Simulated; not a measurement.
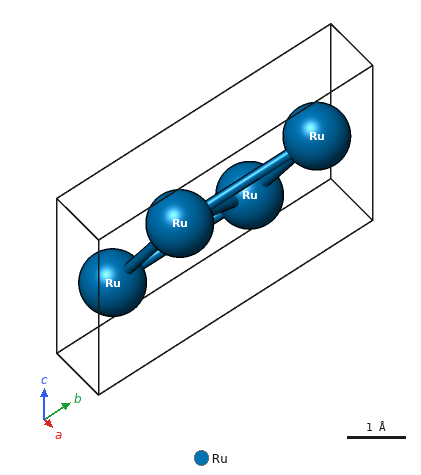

Ball-and-stick representation of a periodic structure, projected slightly off an axis. Lines trace the edges of the simulation cell.

Input deck:
```yaml
crystal:
  lattice:
    - [4.0007768068, 0.0, 0.0]
    - [0.0, 5.6579526996, 0.0011680346]
    - [0.0, 1.4149719962, 2.3448439925]
  atoms:
    - { symbol: Ru, position: [0.25, 0.1656280408, 0.3370216002] }
    - { symbol: Ru, position: [0.25, 0.6656280408, 0.3370216002] }
    - { symbol: Ru, position: [0.75, 0.3343719592, 0.6629783998] }
    - { symbol: Ru, position: [0.75, 0.8343719592, 0.6629783998] }
basis:
  ecutwfc: 420
kpoints:
  mp_grid: { grid: [9, 6, 15] }
hamiltonian:
  xc: pbesol
scf:
  occupations: { method: gaussian, width: 0.1 }
output:
  forces: true
  stress: true
  eigenvalues: true
```
Run as:
```sh
dft run input.yaml --threads 4 --pin off --max-ram 8192MiB --backend cpu --events-out ev --progress --plain --runs-dir out
```

Setup: DFT PBEsol, scalar-relativistic, plane waves, PAW; an energy cutoff of 420 eV, Brillouin-zone sampling on a 9×6×15 mesh, Gaussian smearing of 0.1 eV, no spin polarisation.

**What is the electronic character?**

No gap: in this calculation bands cross the Fermi level.

**What is the pressure at this volume?**

The computed pressure is 5.9 GPa (compressed: it would expand). The stress isn't hydrostatic: its largest component is 31.6 GPa in size.

The structure was taken from a structure based on an entry of the Materials Project. The cell was then strained or its atoms displaced on purpose. It was the input of a calculation with the program.

At this level of theory the cell isn't at rest (compressed, at 6 GPa), so its distances can differ from those at equilibrium, the more so the softer the solid.

The PBEsol single point behind this (4 atoms in its input) took 2.4 s of wall time on 4 threads of Intel Xeon 6975P-C (Granite Rapids), with a peak memory of 0.62 GiB. The host was shared, and the program was a development build.
